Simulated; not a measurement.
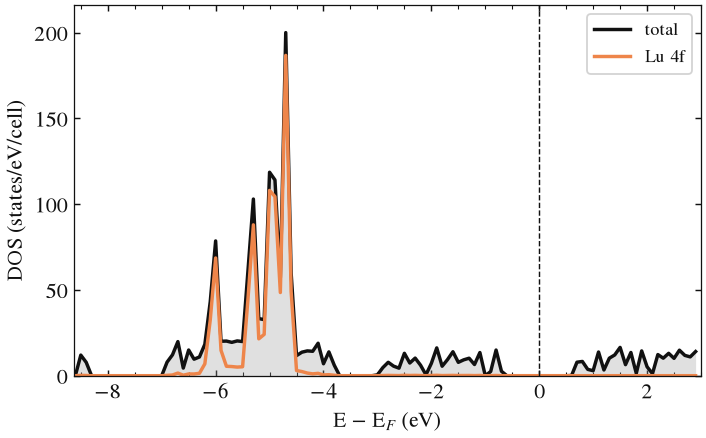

Density of states. Energies are counted from the Fermi level. The partial curves are projected on Löwdin-orthogonalised atomic shells.

System: Lu$_{2}$CCl$_{2}$ (amorphous cell), 15 atoms in the cell.

```
C Cl Lu
1.0
     7.03245    0.00000    0.00000
     0.00000    7.03245    0.00000
     0.00000    0.00000    7.03245
C Cl Lu
3 6 6
Cartesian
  2.9929 5.4077 0.4083
  6.7260 5.3452 1.9291
  5.8089 5.3058 5.7173
  5.1760 2.3506 0.2565
  1.8597 6.6370 4.5573
  1.3851 1.7975 0.7376
  6.7424 2.2055 4.2402
  4.3113 0.6232 2.8352
  2.9630 3.6709 3.5007
  0.5001 4.3627 7.0115
  5.0433 6.4928 0.5060
  3.9257 4.1553 5.8737
  6.3804 6.5369 4.0138
  5.3827 3.6370 2.5953
  1.8564 6.5343 1.9078
```

Level of theory: DFT PBE, scalar-relativistic, plane waves, PAW, no spin polarisation, 2×2×2 k mesh, 420 eV cutoff, Gaussian smearing of 0.05 eV.

Question: Is there a gap at the Fermi level, and how wide?

Answer: There is a gap; over the k points computed it is 1.27 eV.

Question: Which states form the band edges?

Answer: By projected weight, the top eV of the valence band is C 2p (55 %) and Lu 5d (35 %); the bottom eV of the conduction band is Lu 5d (80 %) and Lu 6s (5 %). The gap is of charge-transfer type, from anion p to metal d states.

The atoms aren't at rest in this cell (largest force 0.3 eV/Å), so the relaxed material can differ. Spin-orbit coupling is left out, which matters for Lu.

Cost: the PBE single point behind this (15 atoms in its input) needed 20 s of wall time on 8 threads of Arm Neoverse V2, with a peak memory of 2.1 GiB. The command was `dft run input.yaml --threads 8 --pin off --max-ram 14336MiB --backend cpu --events-out ev --progress --plain --runs-dir out`. The host was shared, and the program was a development build.
